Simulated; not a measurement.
**Nudged elastic band of NaSi54 (charge +1) (part 2 of 3)**

The same run, continued: NaSi54 (defect cell, 55 atoms in the cell, total charge +1); DFT PBE, scalar-relativistic, plane waves, PAW, no spin polarisation; cutoff 420 eV, 2×2×2 k-mesh, Gaussian smearing of 0.02 eV. The structure derives from a Materials Project entry. It belongs to a series of runs on one base structure; here: climbing-image band for the jump of Na by 2.37 A.

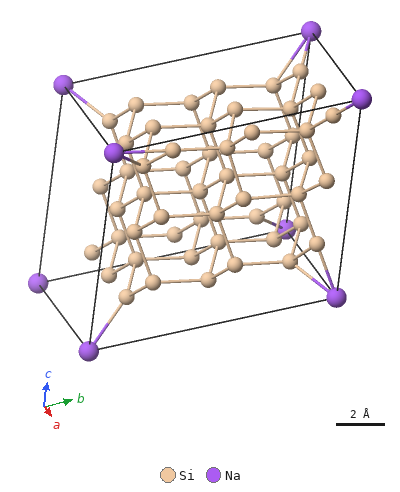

Fig. 1: The starting structure (ball-and-stick view of the cell of the calculation, seen slightly off an axis).

## Log, continued
```
NEB image 1
preconditioner: auto → Resta (q_TF=auto, 2.091 Å⁻¹)  ε∞=5.4  [insulator: Δε(μ)=0.705 eV  Ē_g=7.829 eV  σ=0.020 eV  W_gap=1.00  n_scr=168 (ndim 8)  ℏωp=16.4 eV  f_vac=0.000  D(μ)=0.00/eV (n_scr^D=0)  ε∞_Penn≈5.4]
SCF 13 converged in 6 iterations: F = -35824.223668 eV  dr2 = 3.24e-8
NEB image 2
preconditioner: auto → Resta (q_TF=auto, 2.091 Å⁻¹)  ε∞=5.4  [insulator: Δε(μ)=0.690 eV  Ē_g=7.823 eV  σ=0.020 eV  W_gap=1.00  n_scr=168 (ndim 8)  ℏωp=16.4 eV  f_vac=0.000  D(μ)=0.00/eV (n_scr^D=0)  ε∞_Penn≈5.4]
SCF 14 converged in 6 iterations: F = -35823.632766 eV  dr2 = 3.53e-8
NEB image 3
preconditioner: auto → Resta (q_TF=auto, 2.091 Å⁻¹)  ε∞=5.4  [insulator: Δε(μ)=0.682 eV  Ē_g=7.821 eV  σ=0.020 eV  W_gap=1.00  n_scr=168 (ndim 8)  ℏωp=16.4 eV  f_vac=0.000  D(μ)=0.00/eV (n_scr^D=0)  ε∞_Penn≈5.4]
SCF 15 converged in 6 iterations: F = -35823.295951 eV  dr2 = 4.64e-8
NEB image 4
SCF 16 converged in 6 iterations: F = -35823.632766 eV  dr2 = 3.60e-8
NEB image 5
SCF 17 converged in 6 iterations: F = -35824.223668 eV  dr2 = 2.95e-8
NEB iter   3: max|band force component| = 5.831e-2 eV/Å  barrier→ = 1.1231 eV  barrier← = 1.1231 eV  CI = image 3  Δτ_max = 0.0059 Å  (30 SCF iters)
NEB image 1
SCF 18 converged in 5 iterations: F = -35824.224719 eV  dr2 = 1.64e-8
NEB image 2
preconditioner: auto → Resta (q_TF=auto, 2.091 Å⁻¹)  ε∞=5.4  [insulator: Δε(μ)=0.689 eV  Ē_g=7.823 eV  σ=0.020 eV  W_gap=1.00  n_scr=168 (ndim 8)  ℏωp=16.4 eV  f_vac=0.000  D(μ)=0.00/eV (n_scr^D=0)  ε∞_Penn≈5.4]
SCF 19 converged in 5 iterations: F = -35823.633955 eV  dr2 = 1.68e-8
NEB image 3
preconditioner: auto → Resta (q_TF=auto, 2.091 Å⁻¹)  ε∞=5.4  [insulator: Δε(μ)=0.681 eV  Ē_g=7.820 eV  σ=0.020 eV  W_gap=1.00  n_scr=168 (ndim 8)  ℏωp=16.4 eV  f_vac=0.000  D(μ)=0.00/eV (n_scr^D=0)  ε∞_Penn≈5.4]
SCF 20 converged in 5 iterations: F = -35823.297269 eV  dr2 = 2.14e-8
NEB image 4
SCF 21 converged in 5 iterations: F = -35823.633957 eV  dr2 = 1.62e-8
NEB image 5
iter 1 solved again at ethr=1.62e-7 eV; its pass at ethr=3.10e-3 eV (dr2=3.62e-4 eV) is discarded
SCF iter   1: F=—  HF=-35824.224405 eV  |F-HF|=—  |Δ(HF+E_count)|=         —  Δρ=1.85e-4  dr2=4.25e-4  ethr=1.62e-7  ⟨swp⟩=5.2  Hψ=5597  notcnv=0  defer=3
SCF iter   2: F=—  HF=-35824.224348 eV  |F-HF|=—  |Δ(HF+E_count)|=   5.77e-5  Δρ=9.99e-5  dr2=1.02e-4  ethr=1.62e-7  ⟨swp⟩=2.5  Hψ=1477  notcnv=0  defer=2
SCF iter   3: F=—  HF=-35824.224320 eV  |F-HF|=—  |Δ(HF+E_count)|=   2.78e-5  Δρ=1.77e-5  dr2=3.90e-6  ethr=4.55e-8  ⟨swp⟩=2.2  Hψ=2202  notcnv=0  defer=2
SCF iter   4: F=—  HF=-35824.224720 eV  |F-HF|=—  |Δ(HF+E_count)|=   4.00e-4  Δρ=3.16e-6  dr2=1.99e-7  ethr=1.74e-9  ⟨swp⟩=2.2  Hψ=2192  notcnv=0  defer=2
SCF iter   5: F=-35824.224720 eV  HF=-35824.224720 eV  |F-HF|=7.21e-9  |Δ(HF+E_count)|=   7.71e-8  Δρ=9.09e-7  dr2=1.45e-8  ethr=4.46e-11  ⟨swp⟩=4.1  Hψ=3658  notcnv=0
SCF 22 converged in 5 iterations: F = -35824.224720 eV  dr2 = 1.45e-8
NEB image 1
NSCF: frozen V_eff on 8 k-points
NEB image 2
NSCF: frozen V_eff on 8 k-points
NEB image 4
NSCF: frozen V_eff on 8 k-points
NEB image 5
NSCF: frozen V_eff on 8 k-points
NEB image 3
NSCF: frozen V_eff on 8 k-points
the band table was solved once a step of the walk had ended and its energy, with any forces and stress, was formed, with the checks that follow a solve (5710 applications of the Hamiltonian). They found nothing against the state; the energy, forces and stress were not computed again (output.eigenvalues in the input reference)
NEB iter   4: max|band force component| = 1.326e-2 eV/Å  barrier→ = 1.1218 eV  barrier← = 1.1218 eV  CI = image 3  Δτ_max = 0.0000 Å  (25 SCF iters)
```

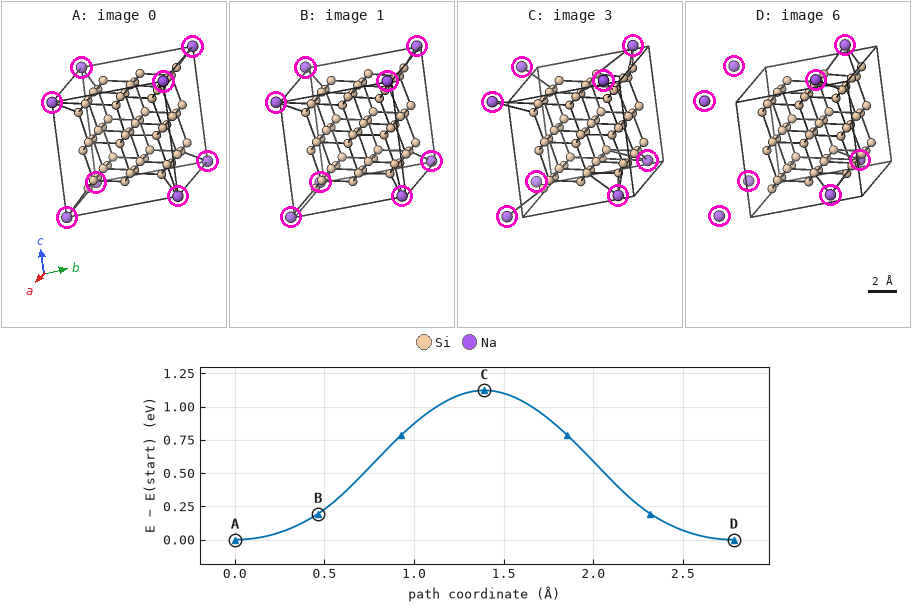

Fig. 2: Images of the last band (counted from 0; ball-and-stick, reduced simulation cell, seen slightly off an axis), with the moving atom and its periodic copies ringed, above the energy along the path; the line is a cubic interpolation that uses the forces. The highest image is number 3, 1.122 eV above the start and 1.122 eV above the end (the climbing image); start and end have the same energy. The path is 2.78 Å long, and Na55 moves most (2.37 Å). The band converged in 4 iterations.

```
SCF converged after 5 iterations
Free energy (F): -35823.297269 eV
Harris-Foulkes:  -35823.297269 eV  (|F-HF|=1.02e-8)
Internal energy: -35823.297269 eV  (E = F + TS)
E sigma→0 (E₀):  -35823.297269 eV
Fermi energy:    6.486824 eV
--- Per-component energies (eV) ---
  E_band       = 44.858595
  E_kinetic    = 2285.900356
  E_local      = -3206.637895  (includes V_loc(G=0)·N_el)
  E_nonlocal   = 1512.674698
  E_hartree    = 1092.380689
  E_xc         = -3007.949067
  E_vxc        = -2559.875671  (∫ρ·V_xc dr)
  E_paw        = -27952.460720  (= ΣΔE_a)
  E_vpaw       = -171.963602  (= ΣTr[D̂ρ^β])
  E_aug_tail   = 0.000280  (compensation charges beyond the density's cutoff)
  E_ewald      = -6547.205611
  E_smearing   = -0.000000  (= −TS)
  E_closure    = -0.000000  (closes the sum)
  E_deformation_potential = 12.508977  (in the stress; not in F)
  Σ components = -35823.297269   (vs F -35823.297269, Δ=0.00e0)
--- Forces (eV/Å), atoms counted from 1 ---
  atom   1  Si     0.00378229     0.00397853    -0.00258298
  atom   2  Si     0.00198461     0.00225864     0.00205534
  atom   3  Si    -0.00615114    -0.00592652    -0.00591054
  atom   4  Si     0.00382513    -0.00266537     0.00403156
  atom   5  Si     0.00202010    -0.00251895    -0.00237012
  atom   6  Si    -0.00032160    -0.00012179     0.00237716
  atom   7  Si    -0.00141955    -0.00195611    -0.00207920
  atom   8  Si     0.00186437     0.00219078     0.00220817
  atom   9  Si    -0.00054208     0.00241015    -0.00011341
  atom  10  Si    -0.00270743     0.00391493     0.00392655
  atom  11  Si    -0.00257915     0.00209457    -0.00244727
  atom  12  Si    -0.00023749    -0.00028042     0.00226913
  atom  13  Si     0.00235388     0.00228514     0.00101408
  atom  14  Si    -0.00256642    -0.00258332     0.00222388
  atom  15  Si     0.00017861     0.00016231     0.00029165
  atom  16  Si     0.00214755     0.00099890     0.00225072
  atom  17  Si    -0.00505549    -0.00022424    -0.00048424
  atom  18  Si    -0.00033998     0.00233016    -0.00034834
  atom  19  Si    -0.00207832    -0.00127617    -0.00237465
  atom  20  Si     0.00219748     0.00191018     0.00197888
  atom  21  Si     0.00240838    -0.00052721    -0.00034474
  atom  22  Si     0.00110617     0.00205458     0.00222805
  atom  23  Si    -0.00009547    -0.00520021    -0.00049083
  atom  24  Si     0.00243691    -0.00045383    -0.00037431
  atom  25  Si    -0.00216810    -0.00235193    -0.00141684
  atom  26  Si    -0.00032554    -0.00046092    -0.00521672
  atom  27  Si     0.00458892     0.00446725     0.00417738
  atom  28  Si     0.00048442     0.00022445     0.00505653
  atom  29  Si     0.00207877     0.00195566     0.00142066
  atom  30  Si    -0.00417743    -0.00446720    -0.00458868
  atom  31  Si     0.00049035     0.00520165     0.00009522
  atom  32  Si    -0.00101400    -0.00228424    -0.00235399
  atom  33  Si    -0.00237817     0.00012103     0.00032219
  atom  34  Si    -0.00205641    -0.00225866    -0.00198377
  atom  35  Si     0.00237444     0.00127707     0.00207844
  atom  36  Si    -0.00226926     0.00028108     0.00023669
  atom  37  Si     0.00521792     0.00046107     0.00032580
  atom  38  Si    -0.00225040    -0.00099851    -0.00214737
  atom  39  Si     0.00011244    -0.00241082     0.00054299
  atom  40  Si     0.00236900     0.00251847    -0.00201910
  atom  41  Si    -0.00222837    -0.00205393    -0.00110616
  atom  42  Si    -0.00029137    -0.00016156    -0.00017855
  atom  43  Si     0.00244678    -0.00209359     0.00257856
  atom  44  Si     0.00258209    -0.00397886    -0.00378182
  atom  45  Si     0.00034411     0.00052786    -0.00240865
  atom  46  Si    -0.00220775    -0.00219195    -0.00186399
  atom  47  Si     0.00141809     0.00235105     0.00216757
  atom  48  Si     0.00034925    -0.00233058     0.00033893
  atom  49  Si    -0.00222290     0.00258290     0.00256507
  atom  50  Si    -0.00403181     0.00266471    -0.00382542
  atom  51  Si     0.00037481     0.00045311    -0.00243785
  atom  52  Si    -0.00197827    -0.00191056    -0.00219841
  atom  53  Si    -0.00392549    -0.00391490     0.00270637
  atom  54  Si     0.00590980     0.00592517     0.00615048
  atom  55  Na     0.00017209    -0.00000049    -0.00017137
  max |Σ_I F_I| component: 1.44e-6 eV/Å
--- Band table (eV; the first three rows and the last of 8) ---
  k-point 0: bands = ["-46.1424", "-18.1776", "-18.1776", "-18.0496", "-5.6855", "-4.4065", "-4.3888", "-4.3430", "-4.3430", "-4.3249", "-4.3249", "-4.3107", "-4.2271", "-3.8359", "-3.8359", "-3.8355", "-3.7991", "-3.7991", "-3.7381", "-2.5575", "-2.5437", "-2.5437", "-2.5078", "-2.5078", "-2.5047", "-2.5047", "-2.4705", "-2.4540", "-2.3856", "-2.3856", "-2.3832", "-0.6566", "-0.6422", "-0.6422", "-0.5908", "-0.5908", "-0.5783", "-0.5783", "-0.5569", "-0.5413", "-0.5362", "-0.5160", "-0.5160", "0.7303", "0.8285", "0.8545", "0.8711", "0.8711", "0.8917", "0.9071", "0.9071", "1.0833", "1.1116", "1.1554", "1.1554", "1.1960", "1.1960", "1.7900", "1.8126", "1.8155", "1.8186", "1.8245", "1.8245", "1.8302", "1.8302", "1.8392", "1.8392", "1.8599", "1.8599", "3.6991", "3.6991", "3.7135", "3.7216", "3.7216", "3.7655", "3.7943", "3.7943", "3.7986", "3.8017", "3.8017", "3.8521", "4.0091", "4.0091", "4.0517", "4.0517", "4.0651", "4.0655", "4.0655", "4.0702", "4.1113", "4.1113", "4.1246", "4.1728", "5.0756", "5.0872", "5.0872", "5.1202", "5.1202", "5.1314", "5.1314", "5.1533", "5.1652", "5.1743", "5.1743", "5.1826", "5.1826", "5.2402", "5.2402", "5.2915", "6.1029", "6.1464", "6.1464", "6.8272", "6.8273", "6.8798", "6.8798", "6.9034", "6.9125", "7.5025", "7.5645", "7.5645", "7.6097", "7.6822", "7.6822", "7.6970", "7.7232", "7.7232", "7.7312", "7.7312", "7.7496", "7.7886", "7.7982", "7.7982", "7.8196", "7.8295", "7.8330", "7.8330", "7.9002", "8.0751", "8.1230", "8.1231", "8.1857", "8.1857", "8.3615", "8.6766", "8.6766", "8.7179", "9.1809", "9.5246", "9.5246", "9.5422", "9.5422", "9.6223", "9.6223", "9.6324", "9.6448", "9.6634", "9.6634", "9.6825", "9.6826", "9.6896", "9.6951", "9.6951", "9.6976", "11.7716", "11.7820", "11.8521"]
  k-point 1: bands = ["-46.1424", "-18.1776", "-18.1776", "-18.0496", "-5.3494", "-5.3122", "-4.4627", "-4.4322", "-4.4308", "-4.3866", "-4.3845", "-4.3473", "-3.6623", "-3.6513", "-3.6364", "-3.6081", "-3.5817", "-3.5625", "-3.3890", "-2.7270", "-2.7228", "-2.6758", "-2.6683", "-2.6529", "-2.6125", "-2.5143", "-2.4997", "-2.4834", "-2.4530", "-2.4205", "-2.3829", "-0.7445", "-0.6872", "-0.6847", "-0.6558", "-0.6483", "-0.6363", "-0.5917", "-0.4322", "-0.4090", "-0.4056", "-0.3763", "-0.3464", "-0.2839", "0.1451", "0.1695", "0.1904", "0.1980", "0.2359", "0.2544", "1.6496", "1.7058", "1.7375", "1.7417", "1.7479", "1.7621", "2.1651", "2.1935", "2.1969", "2.2112", "2.2264", "2.2527", "2.5300", "2.5476", "2.5895", "2.5954", "2.6068", "2.6403", "3.0846", "3.0993", "3.1293", "3.1712", "3.1748", "3.1774", "3.3930", "3.3998", "3.4220", "3.4593", "3.4804", "3.5073", "3.6155", "3.6195", "3.6306", "3.6479", "3.6504", "3.6690", "3.7675", "3.7976", "4.1153", "4.1764", "4.1888", "4.1905", "4.1971", "4.2185", "4.3856", "4.4208", "4.4243", "4.4374", "4.4583", "4.4665", "4.8208", "4.8230", "4.8530", "4.8636", "4.8818", "4.8836", "4.9930", "5.0310", "5.6782", "5.6849", "5.6990", "5.7330", "7.1261", "7.1958", "7.1991", "7.2320", "7.2413", "7.2536", "7.5716", "7.9997", "8.0348", "8.0635", "8.0984", "8.1023", "8.1219", "8.3511", "8.3798", "8.4994", "8.5115", "8.5136", "8.5168", "8.5173", "8.5842", "8.7267", "8.7452", "8.7808", "8.8998", "8.9059", "8.9162", "9.2573", "9.2866", "9.2993", "9.3538", "9.4034", "9.4046", "9.4119", "9.4596", "9.4765", "9.5211", "9.5315", "9.5325", "9.5441", "9.5793", "9.6909", "9.6909", "9.7297", "9.7344", "9.8996", "10.0115", "10.0702", "10.0977", "10.1325", "10.1459", "10.1483", "10.1571", "10.2139", "10.2540"]
  k-point 2: bands = ["-46.1424", "-18.1776", "-18.1776", "-18.0496", "-5.3566", "-5.3054", "-4.4570", "-4.4219", "-4.4219", "-4.3999", "-4.3999", "-4.3443", "-3.6790", "-3.6245", "-3.6245", "-3.6066", "-3.6066", "-3.5596", "-3.3842", "-2.7196", "-2.7016", "-2.7016", "-2.6770", "-2.6770", "-2.5576", "-2.5218", "-2.5218", "-2.4536", "-2.4446", "-2.4231", "-2.4231", "-0.7555", "-0.6981", "-0.6981", "-0.6356", "-0.6102", "-0.6036", "-0.6036", "-0.4603", "-0.4113", "-0.4096", "-0.4096", "-0.3082", "-0.3081", "0.1276", "0.2013", "0.2013", "0.2163", "0.2163", "0.2253", "1.6049", "1.7419", "1.7609", "1.7609", "1.7684", "1.7684", "2.1795", "2.2004", "2.2334", "2.2334", "2.2407", "2.2407", "2.5386", "2.5386", "2.5547", "2.5869", "2.6383", "2.6383", "3.1083", "3.1247", "3.1247", "3.1414", "3.1414", "3.1414", "3.3951", "3.3951", "3.4113", "3.4113", "3.4458", "3.4693", "3.6055", "3.6055", "3.6514", "3.6601", "3.6601", "3.7114", "3.7469", "3.7868", "4.1303", "4.1519", "4.1666", "4.1666", "4.1695", "4.1696", "4.3809", "4.3809", "4.4536", "4.4708", "4.4708", "4.5027", "4.8324", "4.8324", "4.8681", "4.8943", "4.8943", "4.9612", "4.9612", "5.0007", "5.6977", "5.6977", "5.7069", "5.7069", "7.1319", "7.1320", "7.1483", "7.2301", "7.2301", "7.3643", "7.5500", "7.9984", "7.9984", "8.0059", "8.1116", "8.1116", "8.2212", "8.3308", "8.4034", "8.4900", "8.5082", "8.5082", "8.5285", "8.5285", "8.7288", "8.8009", "8.8358", "8.8358", "8.8374", "8.8887", "8.8887", "9.2681", "9.2681", "9.3401", "9.3516", "9.3516", "9.4320", "9.4602", "9.4602", "9.4823", "9.4823", "9.5203", "9.5203", "9.6050", "9.6050", "9.6184", "9.6512", "9.6512", "9.7121", "10.0436", "10.0916", "10.0916", "10.1081", "10.1081", "10.1694", "10.1745", "10.2365", "10.2365", "10.2455"]
```

The PBE path search behind this (55 atoms in its input) took 2.9 min on 8 threads of AMD EPYC 9R45 (Zen 5), with a peak memory of 13 GiB. Launch command: `dft run input.yaml --threads 8 --pin off --max-ram 20480MiB --backend cpu --events-out ev --progress --plain --runs-dir out`. The host was shared, and the program was a development build.
